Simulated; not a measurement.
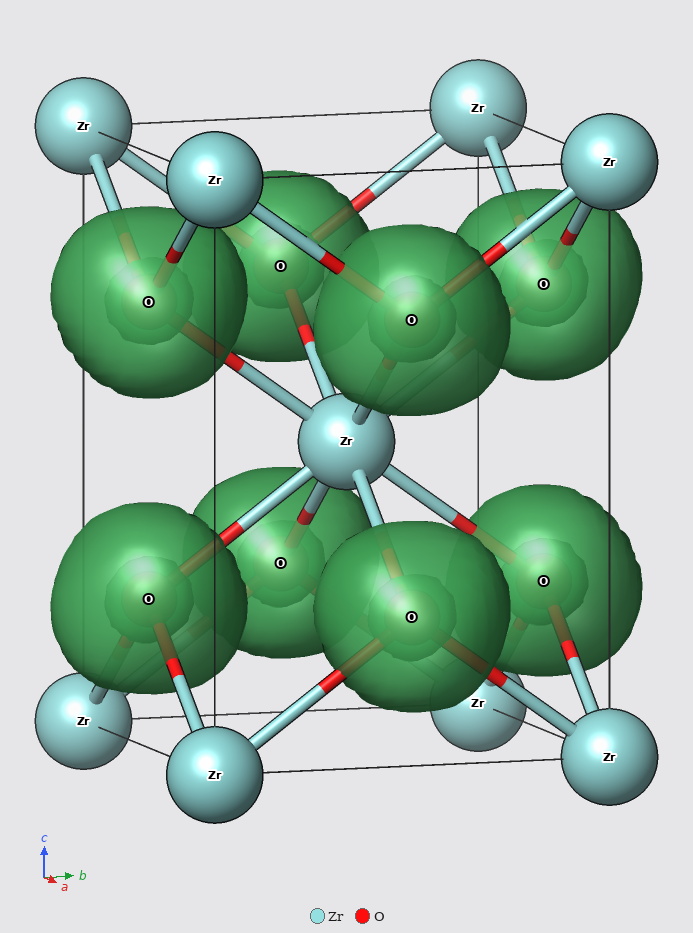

*ZrO2. Isosurface of the ELF at 0.7 (green), seen slightly off an axis. Only the valence region is drawn (cores and ρ < 0.01 e/Å³ removed). Sticks mark near contacts.*

Space group I4/mmm; a structure from a database of computed crystals, not necessarily the ambient phase; changed on purpose from its base cell (biaxial strain in the a-b plane, c and atoms relaxed: -1.5 %); computed pressure about 6 GPa in this cell.

Method: DFT PBE, scalar-relativistic, plane waves, PAW.

```cif
data_structure
_symmetry_space_group_name_H-M 'P 1'
_symmetry_Int_Tables_number 1
_cell_length_a 3.5632
_cell_length_b 3.5632
_cell_length_c 5.1450
_cell_angle_alpha 90.000
_cell_angle_beta 90.000
_cell_angle_gamma 90.000
_cell_volume 65.32
loop_
_atom_site_label
_atom_site_type_symbol
_atom_site_fract_x
_atom_site_fract_y
_atom_site_fract_z
_atom_site_occupancy
Zr1 Zr 0.00000 0.00000 0.00000 1
Zr2 Zr 0.50000 0.50000 0.50000 1
O1 O 0.00000 0.50000 0.75000 1
O2 O 0.50000 0.00000 0.75000 1
O3 O 0.50000 0.00000 0.25000 1
O4 O 0.00000 0.50000 0.25000 1
```

Describe the localisation domains.

The surface consists of four regions wrapped around O (the valence shell of each), counted in one cell of 6 atoms. Regions shared between cells count once. Profiles from the grid: Zr–O (2.20 Å): the ELF peaks at about 0.85 in the valence shell of O, 0.6 Å from its nucleus, and drops to about 0.20 between the two atoms; no shared electron pair shows on this line.

Metal or insulator at this level of theory?

It is gapped, with a Kohn–Sham gap of 3.2 eV at the computed k-points, an upper bound to the gap of this method.

Time and hardware: the PBE cell relaxation behind this (6 atoms in its input) needed 19 s (wall time) on one thread of Intel Xeon Platinum 8488C (Sapphire Rapids), with a peak memory of 0.44 GiB. Command: `dft run input.yaml --threads 1 --pin off --max-ram 2560MiB --backend cpu --events-out ev --progress --plain --runs-dir out`. The host was shared, and the program was a development build.
